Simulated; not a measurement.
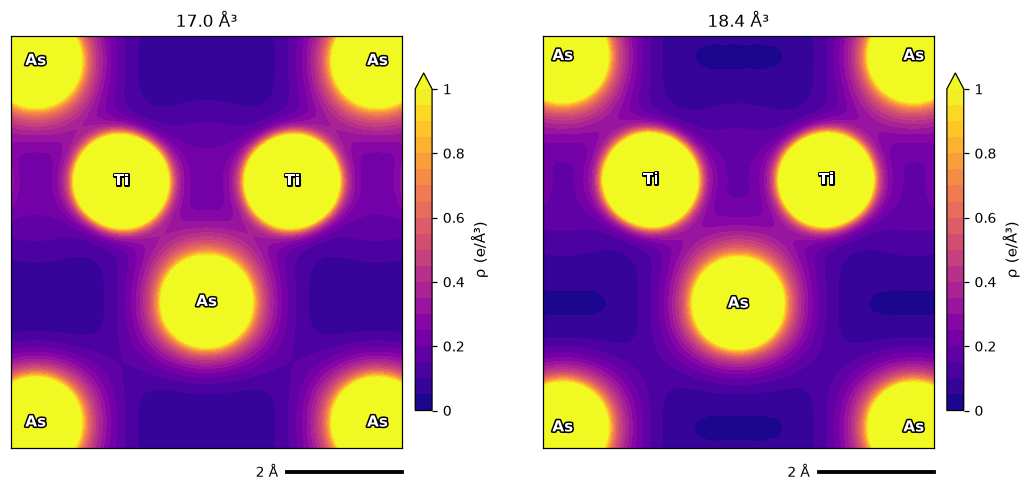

TiAs. The valence electron density of cells scaled evenly to different volumes (given per atom above each panel), on the (110) plane of each (indices in the axes of the cell below), at one length scale and on one colour scale.

A structure from a database of computed crystals, not necessarily the ambient phase.

Method: Kohn-Sham DFT of a periodic cell, r2SCAN, built-in PAW.

The largest cell:

```yaml
crystal:
  lattice:
    - [3.72862, 0.00000, 0.00000]
    - [-1.86431, 3.22908, 0.00000]
    - [0.00000, 0.00000, 6.10293]
  atoms:
    - { symbol: As, position: [0.33333, 0.66667, 0.25000] }
    - { symbol: As, position: [0.66667, 0.33333, 0.75000] }
    - { symbol: Ti, position: [0.00000, 0.00000, 0.00000] }
    - { symbol: Ti, position: [0.00000, 0.00000, 0.50000] }
```

| volume (Å³/atom) | Ti–As contact in the plane (Å) | ρ at its midpoint (e/Å³) | pressure (GPa) | 
| --- | --- | --- | --- |
| 16.96 | 2.569 | 0.370 | 5.5 | 
| 18.02 | 2.622 | ? | ? | 
| 18.37 | 2.639 | 0.335 | −4.7 | 

### Estimate the missing row, and compare with the calculation.

Over the known rows ln ρ falls by 1.42 per Å of Ti–As distance (the line through the two), which gives 0.343 e/Å³ at 2.622 Å; the calculation gives 0.343 e/Å³. For the pressure, a straight line in volume between the neighbouring rows gives −2.2 GPa; the calculation gives −2.5, lower because pressure rises ever faster on compression.

Time and hardware: 3 timed runs behind this (r2SCAN single point; inputs of 4 atoms) took 6.9 to 8.7 s of wall time each, on 2 threads of Intel Xeon at 2.7 GHz. Launch command: `dft run input.yaml --threads 2 --pin off --max-ram 5632MiB --backend cpu --events-out ev --progress --plain --runs-dir out`. The hosts were shared, and the program was a development build.
